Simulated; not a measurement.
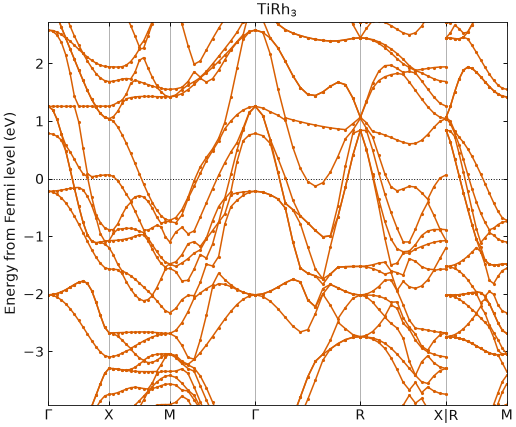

Band structure. Energies are counted from the Fermi level.

### What lattice type does the k path imply?

A simple cubic lattice: the path Γ–X–M–Γ–R–X|R–M runs through the special points of its Brillouin zone.

Structure: TiRh$_{3}$, space group Pm-3m (No. 221), 4 atoms in the cell; a = 3.85 Å, b = 3.85 Å, c = 3.85 Å, α = 90.00°, β = 90.00°, γ = 90.00°.

Level of theory: DFT PBE, scalar-relativistic, plane waves, PAW, no spin polarisation, 12×12×12 k mesh, 420 eV cutoff.

### Is there a gap at the Fermi level?

A metal: 5 bands cross the Fermi level along this path.

### On which lines of the path do bands cross the Fermi level?

Bands cross the Fermi level on every line of the path.

### Which levels at R lie nearest to the Fermi level?

At R the nearest levels lie 1.52 eV below and 0.84 eV above the Fermi level.

A run of the PBE single point behind this (4 atoms in its input) took 34 s of wall time on one thread of Intel Xeon Platinum 8559C (Emerald Rapids). The host was shared, so the time is rough. The program was a development build.
